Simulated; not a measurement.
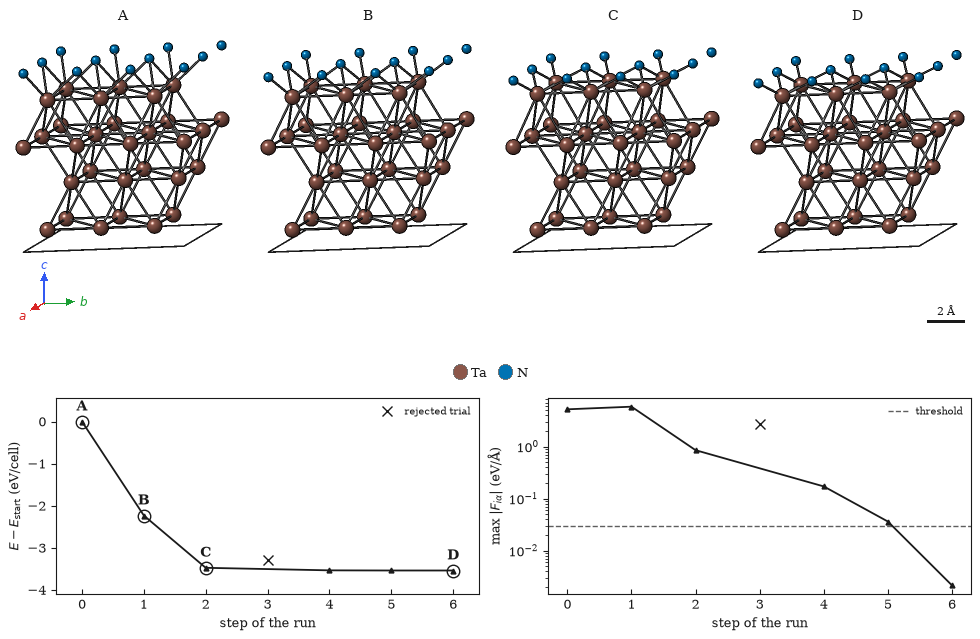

Frames of a constrained relaxation of a slab of composition Ta4N (cut from the Fm-3m phase), marked on the history of the run. A ball-and-stick model of the 2 × 3 repeat of the cell, outlined in the plane, without the vacuum, seen slightly off an axis.

Case: N put at a hollow Ta-Ta-Ta site. The slab is the (1 1 1) face of Ta with N on it. 2 atoms are held fixed.

Computed with an electronic-structure code, DFT PBEsol, scalar-relativistic, plane waves, PAW.

Input file:
```yaml
crystal:
  lattice:
    - [2.952588334, 0.0, 0.0]
    - [-1.476294167, 2.5570165042, 0.0]
    - [0.0, 0.0, 26.2323348389]
  atoms:
    - { symbol: Ta, position: [0.6666666667, 0.3333333333, 0.3240275809] }
    - { symbol: Ta, position: [0.3333333333, 0.6666666667, 0.415928599] }
    - { symbol: Ta, position: [0.0, 0.0, 0.5077378576] }
    - { symbol: Ta, position: [0.6666666667, 0.3333333333, 0.5991526892] }
    - { symbol: "N", position: [0.0, 0.0, 0.6647206233] }
basis:
  ecutwfc: 420
kpoints:
  mp_grid: { grid: [12, 12, 1] }
hamiltonian:
  xc: pbesol
scf:
  occupations: { method: gaussian, width: 0.1 }
output:
  forces: true
  eigenvalues: true
  write_density: true
  write_potential: true
  elf: true
  volumetric_format: npy
relax:
  adjacent_minimum: "off"
  f_tol: 0.03
  max_steps: 70
  constraints: [{ sites: [0, 1] }]
efield:
  axis: 3
  dipole_correction: true
  ramp_width: 0.04
```

Launched with:
```bash
dft run input.yaml --threads 2 --pin off --max-ram 5120MiB --backend cpu --events-out ev --progress --plain --runs-dir out
```

Describe the path.

Over 5 accepted moves (6 points after the start) the energy falls by 3.537 eV per cell of the calculation. The largest force component left free by the constraints goes from 5.2 to 0.0022 eV/Å. The line search rejected the trial step at point 3 of the run, counted from 0. The atom that moves furthest is N5 (0.53 Å along the normal (−c)). Largest moves by element: N 0.53 Å, Ta 0.24 Å. The cell doesn't change. Near-neighbour distances that change, for instance: Ta4–N5 2.422 → 1.951 Å, Ta3–Ta4 2.942 → 3.095 Å, Ta2–Ta3 2.951 → 2.995 Å. Bond angles that change, for instance: Ta4–N5–Ta4 75.1° → 98.3°. Cost: 56 s on 2 threads of Arm Neoverse V1, on a shared host, peak memory 0.46 GiB. From step 0 to 1: N5 moves most (0.19 Å), energy −2.231 eV per cell of the calculation. From step 1 to 2: N5 moves most (0.19 Å), energy −1.241 eV per cell of the calculation. From step 2 to 6: N5 moves most (0.14 Å), energy −64.0 meV per cell of the calculation.

```json
{"step": "0", "E − E(0), meV/atom": "0.00", "largest force component, eV/Å": "5.1821", "note": ""}
{"step": "1", "E − E(0), meV/atom": "-446.24", "largest force component, eV/Å": "5.8190", "note": ""}
{"step": "2", "E − E(0), meV/atom": "-694.52", "largest force component, eV/Å": "0.8499", "note": ""}
{"step": "3", "E − E(0), meV/atom": "-655.45", "largest force component, eV/Å": "2.7310", "note": "rejected"}
{"step": "4", "E − E(0), meV/atom": "-706.61", "largest force component, eV/Å": "0.1711", "note": ""}
{"step": "5", "E − E(0), meV/atom": "-707.29", "largest force component, eV/Å": "0.0362", "note": ""}
{"step": "6", "E − E(0), meV/atom": "-707.32", "largest force component, eV/Å": "0.0022", "note": ""}
```

Limits of the set-up: the cell has an odd number of electrons but was run without spin polarisation; the periodic images lie only 3.0 Å apart, so the values are limited by the cell's size.
